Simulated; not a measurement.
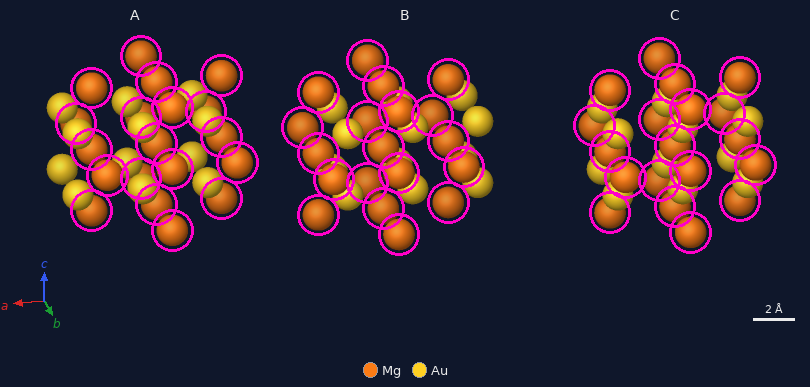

3 geometries from a converged minimum-energy path of a 2-atom cell of MgAu (set up in Pm-3m), shuffled. Style: spheres-only. Shown: the atoms within 4.6 Å of the middle of the path, from a free direction. The moving atom is ringed, with any periodic copies.

Theory: DFT, PBEsol, all-electron LAPW, scalar-relativistic. Settings: plane-wave cutoff 362 eV; k-point mesh 7 × 7 × 7; Fermi-Dirac smearing 0.05 eV; 5 movable images; climbing image.

Which frame is the top of the path?

Answer. C. In order along the path, whose images run from 0 to 6: A (image 1, +0.50 eV), C (image 3, +2.61 eV), B (image 5, +0.50 eV). The Mg atom travels furthest, 3.26 Å from end to end, along +a, on a straight line. At the highest image its nearest neighbour (Au) is 2.30 Å away, against 2.82 Å at the start.

The run took 15 min on 4 threads of Intel(R) Xeon(R) 6975P-C (Granite Rapids) (shared host), peak memory 3.7 GiB.
